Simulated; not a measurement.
## Geometry relaxation, with input and output: Hf$_{6}$HO$_{13}$ (part 3 of 3)

Hf$_{6}$HO$_{13}$ (slab, 40 atoms in the cell); DFT PBE+D3(BJ), scalar-relativistic, plane waves, PAW, no spin polarisation; cutoff 420 eV, 3×3×1 k-mesh, Gaussian smearing of 0.05 eV. The structure derives from an entry of the Crystallography Open Database. The input holds or restrains some coordinates. It belongs to a series of runs on one base structure; here: 1 H2O2 a cell, flat, over a bridge O-O site.

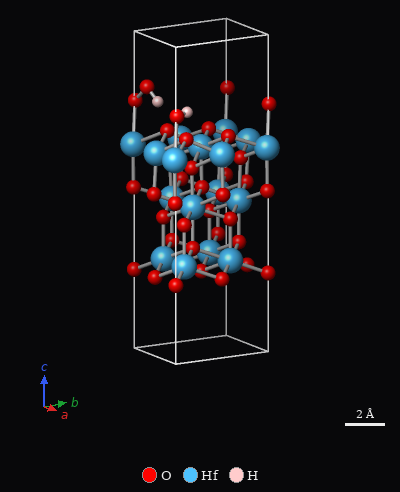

Figure 1. The geometry at step 14 of the log (ball-and-stick view of the cell of the calculation, with the vacuum cut short, seen slightly off an axis).

**Output, continued**
```
  k-point 4: bands = ["-60.0083", "-60.0006", "-59.9957", "-59.9658", "-59.9560", "-59.9431", "-59.9067", "-59.8632", "-59.8213", "-59.7436", ... 72 levels left out ..., "-9.9143", "-9.9012", "-9.9000", "-9.8911", "-9.8879", "-9.8834", "-9.8755", "-9.8705", "-9.8604", "-9.8600", "-9.8546", "-9.8525", "-9.8465", "-9.8446", "-9.8409", "-9.8399", "-9.8387", "-9.8368", "-9.8333", "-9.8318", "-9.8303", "-9.8278", "-9.8256", "-9.8241", "-9.8232", "-9.8194", "-9.8126", "-9.8108", "-9.8085",
      "-9.8050", "-9.7966", "-9.7866", "-9.7820", "-9.7796", "-9.7734", "-9.7724", "-9.7700", "-9.7669", "-9.7644", "-9.7609", "-9.7571", "-9.7535", "-9.7503", "-9.7483", "-9.7414", "-9.7258", "-9.7207", "-9.7082", "-9.6877", "-9.6854", "-9.6840", "-9.6828", "-9.6708", "-9.6692", "-9.6596", "-9.6563", "-9.6465", "-9.6416", "-9.6375", "-9.6320", "-9.6269", "-9.6238", "-9.6167", "-9.6078", "-9.6035", "-9.5888", "-9.5775", "-9.5692", "-9.5611",
      "-9.5485", "-9.5405", "-9.5309", "-9.5143", "-9.5121", "-9.4805", "-9.4546", "-6.2205", "-5.0601", "-4.4825", "-4.4515", "-4.3580", "-3.8218", "-3.7788", "-3.6571", "-3.6263", "-3.5961", "-3.4589", "-3.4236", "-3.3884", "-3.3404", "-3.3149", "-3.2114", "-3.1601", "-3.1238", "-3.0946", "-2.9929", "-2.8019", "-2.7762", "-2.7176", "-2.6640", "-2.6272", "-2.5928", "-2.4900", "-2.4501", "-2.3988", "-2.3319", "-2.2796", "-2.0979", "-1.7522",
      "-1.7219", "-1.6747", "-1.5004", "-1.4832", "-1.4239", "-1.3742", "-1.3212", "-1.1724", "-1.0846", "-1.0088", "-0.9441", "-0.8965", "-0.8334", "-0.7698", "-0.7085", "-0.6573", "-0.5978", "-0.5371", "-0.5134", "-0.4645", "-0.3128", "-0.2710", "-0.2005", "-0.1433", "-0.0570", "-0.0111", "0.0709", "0.0955", "0.1304", "0.1490", "0.1889", "0.2283", "0.2333", "0.3019", "0.3600", "0.5183", "0.5600", "0.5962", "0.6320", "0.6791",
      "0.7595", "0.8504", "0.9273", "1.0676", "5.3264", "5.3608", "5.4494", "5.4879", "5.5242", "5.5904", "5.6343", "5.6583", "5.6981", "5.7264", "5.8112", "5.8389", "5.8957", "5.9269", "5.9544", "5.9896", "6.1186", "6.1741", "6.2252", "6.2450", "6.2624", "6.3092", "6.3640", "6.4388", "6.4757", "6.5132", "6.5745", "6.6629", "6.6968", "6.8041", "7.1106", "7.2575", "7.7383", "7.8865", "8.1403", "8.1843",
      "8.2378", "8.2648", "8.2828", "8.3169", "8.3726", "8.5033", "8.6102", "8.6633", "8.7312", "8.8206", "8.8806"]
--- Relaxed structure (14 steps of the walk, 14 accepted, 0 SCFs on fresh bases) ---
  F+E_penalty+E_count = -203502.70656428 eV   max|allowed force component| = 3.164e-2 eV/Å
  atoms:
    - { symbol: O, position: [0.5, 0.5000000000000001, 0.3077008533] }
    - { symbol: O, position: [0.5000000000000001, 0.0, 0.3077008533] }
    - { symbol: O, position: [-2.7755575615628914e-17, 0.5000000000000001, 0.3077008533] }
    - { symbol: O, position: [0.0, 0.0, 0.3077008533] }
    - { symbol: Hf, position: [0.33333333330000003, 0.16666666670000002, 0.33586347359999996] }
    - { symbol: Hf, position: [0.3333333333, 0.6666666667000001, 0.33586347359999996] }
    - { symbol: Hf, position: [0.8333333333, 0.16666666670000002, 0.33586347359999996] }
    - { symbol: Hf, position: [0.8333333333000001, 0.6666666667000001, 0.33586347359999996] }
    - { symbol: O, position: [0.6666666667, 0.33333333330000003, 0.3640260939] }
    - { symbol: O, position: [0.6666666667000001, 0.8333333333000001, 0.3640260939] }
    - { symbol: O, position: [0.1666666667, 0.33333333330000003, 0.3640260939] }
    - { symbol: O, position: [0.16666666669999997, 0.8333333333000001, 0.3640260939] }
    - { symbol: O, position: [0.8333333333000001, 0.6666666667000001, 0.4203513345] }
    - { symbol: O, position: [0.8333333333, 0.16666666670000002, 0.4203513345] }
    - { symbol: O, position: [0.3333333333, 0.6666666667000001, 0.4203513345] }
    - { symbol: O, position: [0.33333333330000003, 0.16666666670000002, 0.4203513345] }
    - { symbol: Hf, position: [0.6671944863304269, 0.3336433995489783, 0.44710983108417157] }
    - { symbol: Hf, position: [0.6671589802604111, 0.8341479580179134, 0.44805997661009694] }
    - { symbol: Hf, position: [0.16643427526567775, 0.3315132071995623, 0.4491349504949439] }
    - { symbol: Hf, position: [0.16743257508414716, 0.8350214468542091, 0.4485380005306747] }
    - { symbol: O, position: [0.009861530799731455, 0.5062402500160187, 0.47917739355795125] }
    - { symbol: O, position: [-0.004921727991476617, -0.004826309361120049, 0.47423756610801676] }
    - { symbol: O, position: [0.4983968015365509, 0.509088584557911, 0.4779119755011561] }
    - { symbol: O, position: [0.49780337023514837, -0.009083746584588279, 0.4766760621983982] }
    - { symbol: O, position: [0.17239176758688096, 0.8575322157296557, 0.533577075355984] }
    - { symbol: O, position: [0.16328431983346864, 0.3102757555807674, 0.5331233078622486] }
    - { symbol: O, position: [0.6802834288622863, 0.8473055992332746, 0.5350761844613628] }
    - { symbol: O, position: [0.6579984681261637, 0.32721751133662536, 0.5267232657080713] }
    - { symbol: Hf, position: [-1.5723986244775556e-5, 0.49997836523279954, 0.560802855819636] }
    - { symbol: Hf, position: [-0.006875319759697718, -0.0094570709141789, 0.5616925899255876] }
    - { symbol: Hf, position: [0.5011611231162189, 0.4965454113321567, 0.5600552547629024] }
    - { symbol: Hf, position: [0.5057220256359768, 0.011735032297921767, 0.559431798272615] }
    - { symbol: O, position: [0.32717320065800803, 0.6603349468359132, 0.5871357342831813] }
    - { symbol: O, position: [0.374256187041402, 0.19036653897538736, 0.5966312154562922] }
    - { symbol: O, position: [0.8285205970599969, 0.6468397940349206, 0.5884131950370874] }
    - { symbol: O, position: [0.8246396360169593, 0.19204754581090833, 0.5930041442862545] }
    - { symbol: O, position: [0.16387026295750795, 0.06466002348708542, 0.6817674116858619] }
    - { symbol: O, position: [-0.020340189506717867, 0.02026256809666689, 0.6496667861265557] }
    - { symbol: H, position: [0.2791616022718686, 0.12900779000068963, 0.6539045785670328] }
    - { symbol: H, position: [-0.04565276534783813, 0.1423273160038242, 0.6542749893666311] }
```

**Trajectory as extended XYZ (Å, eV, eV/Å), 2 of the 14 frames kept, from step=1 to step=14**
```
40
Lattice="7.1741 0.0000 0.0000 -3.5871 6.2130 0.0000 0.0000 0.0000 25.9993" Properties=species:S:1:pos:R:3:forces:R:3 step=1 energy=-203501.62496
O     1.7935    3.1065    8.0000   -0.0002   0.0001  -0.6921
O     3.5871    0.0000    8.0000   -0.0002  -0.0003  -0.6920
O    -1.7935    3.1065    8.0000    0.0002   0.0003  -0.6920
O     0.0000    0.0000    8.0000    0.0002   0.0000  -0.6921
Hf    1.7935    1.0355    8.7322    0.0004   0.0005   0.8984
Hf    0.0000    4.1420    8.7322    0.0003  -0.0001   0.8979
Hf    5.3806    1.0355    8.7322   -0.0004   0.0002   0.8992
Hf    3.5871    4.1420    8.7322   -0.0003  -0.0005   0.8988
O     3.5871    2.0710    9.4644   -0.0003   0.0002   0.2444
O     1.7935    5.1775    9.4644   -0.0001  -0.0003   0.2464
O     0.0000    2.0710    9.4644    0.0003   0.0002   0.2468
O    -1.7935    5.1775    9.4644    0.0001   0.0001   0.2479
O     3.5871    4.1420   10.9288   -0.0006  -0.0034  -0.4523
O     5.3806    1.0355   10.9288   -0.0033   0.0015  -0.4530
O     0.0000    4.1420   10.9288    0.0007   0.0002  -0.4522
O     1.7935    1.0355   10.9288    0.0032   0.0023  -0.4519
Hf    3.5871    2.0710   11.6540    0.0051  -0.0004   0.0084
Hf    1.7935    5.1775   11.6540    0.0101   0.0084  -0.0013
Hf    0.0000    2.0710   11.6540   -0.0049  -0.0110  -0.0043
Hf   -1.7935    5.1775   11.6540   -0.0100   0.0028  -0.0067
O    -1.7935    3.1065   12.3979    0.0057   0.0027   0.0019
O     0.0000    0.0000   12.3979    0.0012   0.0012  -0.0163
O     1.7935    3.1065   12.3979   -0.0055   0.0027   0.0117
O     3.5871    0.0000   12.3979   -0.0002  -0.0045   0.0057
O    -1.7935    5.1775   13.8109    0.0007   0.0314   0.0152
O     0.0000    2.0710   13.8109    0.0582  -0.0008   0.0137
O     1.7935    5.1775   13.8109    0.0038  -0.0305   0.0095
O     3.5871    2.0710   13.8109   -0.0575   0.0176  -0.0254
Hf   -1.7935    3.1065   14.5468   -0.0665  -0.1202  -0.0409
Hf    0.0000    0.0000   14.5468   -0.2007   0.1129   0.5127
Hf    1.7935    3.1065   14.5468    0.0463   0.0737  -0.1229
Hf    3.5871    0.0000   14.5468    0.1755   0.0786  -0.1284
O     0.0000    4.1420   15.3430   -0.0080  -0.0015   0.1014
O     1.7935    1.0355   15.3430    0.5204   0.0191  -0.0291
O     3.5871    4.1420   15.3430   -0.0043  -0.0916  -0.0268
O     5.3806    1.0355   15.3430   -0.4189   0.1017  -0.3186
O     1.0085    0.5268   18.1102    4.2963  -1.8717   2.5230
O     0.0000    1.0355   17.4330   -3.9755   2.1754  -2.0007
H     1.8166    0.8034   17.6070   -0.3522  -0.1110  -0.0403
H    -0.2579    1.8498   17.9362   -0.0193  -0.3857  -0.4444
40
Lattice="7.1741 0.0000 0.0000 -3.5871 6.2130 0.0000 0.0000 0.0000 25.9993" Properties=species:S:1:pos:R:3:forces:R:3 step=14 energy=-203502.70656
O     1.7935    3.1065    8.0000    0.0329   0.0020  -0.6867
O     3.5871    0.0000    8.0000    0.0079   0.0218  -0.6876
O    -1.7935    3.1065    8.0000   -0.0326  -0.0071  -0.6845
O     0.0000    0.0000    8.0000   -0.0077  -0.0158  -0.7049
Hf    1.7935    1.0355    8.7322   -0.0881   0.0042   0.8181
Hf    0.0000    4.1420    8.7322   -0.0418  -0.0784   1.1012
Hf    5.3806    1.0355    8.7322    0.0878   0.0520   0.8533
Hf    3.5871    4.1420    8.7322    0.0413   0.0212   0.8764
O     3.5871    2.0710    9.4644   -0.0279  -0.0379  -0.0440
O     1.7935    5.1775    9.4644    0.0575   0.0563   0.3958
O     0.0000    2.0710    9.4644    0.0275  -0.1063   0.3517
O    -1.7935    5.1775    9.4644   -0.0578   0.0882   0.3697
O     3.5871    4.1420   10.9288    0.1708  -0.6767  -0.4954
O     5.3806    1.0355   10.9288   -0.3400   0.5515  -0.3515
O     0.0000    4.1420   10.9288   -0.1685  -0.2291  -0.9642
O     1.7935    1.0355   10.9288    0.3428   0.3527  -0.1519
Hf    3.5897    2.0729   11.6245    0.0000   0.0079  -0.0004
Hf    1.7941    5.1826   11.6492   -0.0028  -0.0030   0.0066
Hf    0.0049    2.0597   11.6772    0.0002   0.0088  -0.0002
Hf   -1.7941    5.1880   11.6617    0.0037  -0.0041  -0.0064
O    -1.7452    3.1453   12.4583   -0.0038  -0.0035   0.0027
O    -0.0180   -0.0300   12.3298    0.0017   0.0026   0.0048
O     1.7494    3.1630   12.4254    0.0032  -0.0067   0.0052
O     3.6039   -0.0564   12.3932   -0.0014   0.0037  -0.0093
O    -1.8393    5.3278   13.8726   -0.0047  -0.0135  -0.0005
O     0.0584    1.9277   13.8608   -0.0166  -0.0094   0.0065
O     1.8411    5.2643   13.9116    0.0001   0.0035  -0.0051
O     3.5468    2.0330   13.6944    0.0071  -0.0064   0.0008
Hf   -1.7936    3.1064   14.5805    0.0111   0.0140  -0.0178
Hf   -0.0154   -0.0588   14.6036    0.0247  -0.0067   0.0059
Hf    1.8143    3.0850   14.5610   -0.0115   0.0177  -0.0058
Hf    3.5860    0.0729   14.5448    0.0078   0.0079   0.0037
O    -0.0215    4.1027   15.2651    0.0025  -0.0130   0.0035
O     2.0021    1.1827   15.5120   -0.0070  -0.0072  -0.0172
O     3.6237    4.0188   15.2983   -0.0025  -0.0037  -0.0037
O     5.2272    1.1932   15.4177   -0.0039   0.0024   0.0210
O     0.9437    0.4017   17.7255    0.0050  -0.0066   0.0128
O    -0.2186    0.1259   16.8909    0.0087   0.0316   0.0108
H     1.5400    0.8015   17.0010   -0.0239  -0.0014   0.0060
H    -0.8381    0.8843   17.0107   -0.0019  -0.0135  -0.0196
```

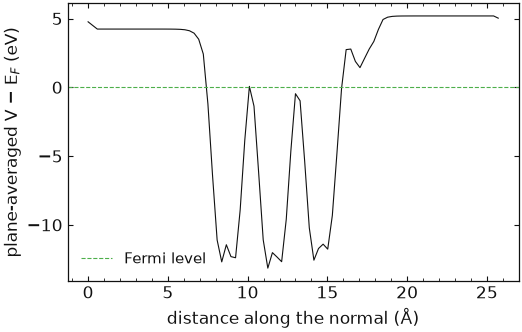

Figure 2. Plane average of the electrostatic potential energy of an electron across the cell, from the Fermi level. The vacuum level lies 5.19 eV above the Fermi level on the upper side and 4.23 eV on the lower.

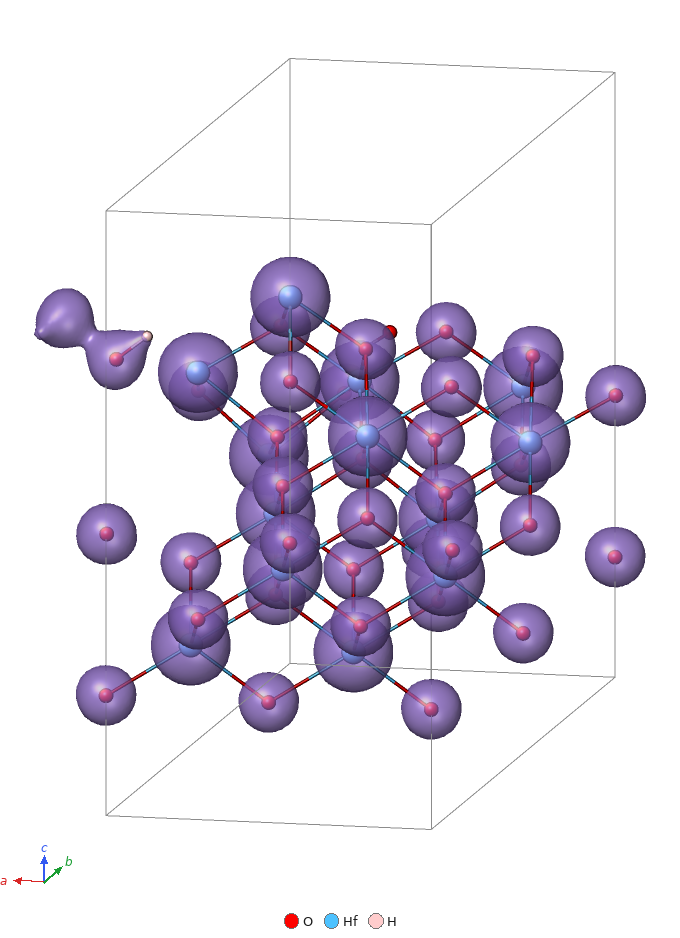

Figure 3. Isosurface of the valence electron density at 1.5 e/Å³ (purple), seen at an oblique angle. Sticks mark near contacts. At this value the density breaks into separate islands; it holds about 75 % of the electrons treated as valence (semicore included). It is pinched off along the Hf–O (2.07 Å) and Hf–O (2.11 Å) contacts. On the grid the lowest density along these lines, outside the cores, is 2.1 e/Å³ (O–H, 0.99 Å), 1.9 e/Å³ (O–O, 1.46 Å), 0.77 e/Å³ (Hf–O, 2.07 Å) and 0.7 e/Å³ (Hf–O, 2.11 Å). In a PAW calculation such maps are meaningful between the atoms, not at the nuclei.

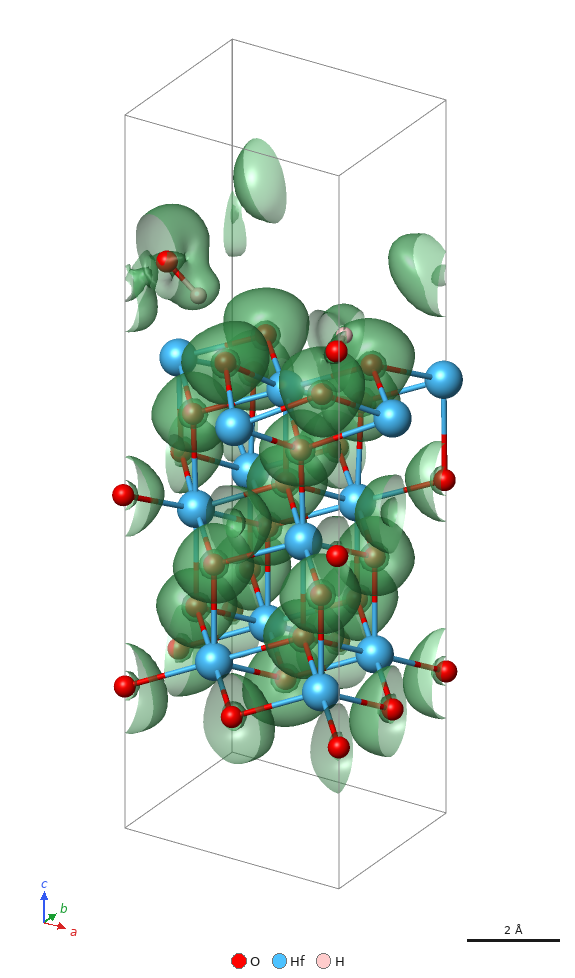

Figure 4. Isosurface of the electron localisation function at 0.65 (green), seen at an oblique angle. Only the valence region is drawn (cores and ρ < 0.01 e/Å³ removed). Sticks mark near contacts. Profiles from the grid: O–H (0.99 Å): the ELF climbs to about 1 towards the hydrogen, as it does in any bond to H; a covalent bond by its length.

**Summary**

```csv
quantity,value
outcome,converged under the restraints of the input
electrons treated,470
free energy,−203502.7066 eV
"vacuum level above the Fermi level, top face",5.19 eV
"vacuum level above the Fermi level, bottom face",4.23 eV
Fermi energy,3.128 eV
gap on the k-point mesh,4.10 eV
final volume,1158.86 Å³
vacuum level above the Fermi level (upper face),5.19 eV
"largest force (length of the vector) at the end, held atoms and coordinates included",1.105 eV/Å
wall time,24 min (CPU time 1.6 h)
peak memory,5.9 GiB
```

Warnings of the run: the exchange-correlation potential is rough where the density is thin. Spin–orbit coupling is left out, which matters for Hf.

Hardware: 4 threads of Arm Neoverse V1. The host was shared with other jobs. The program was a development build.
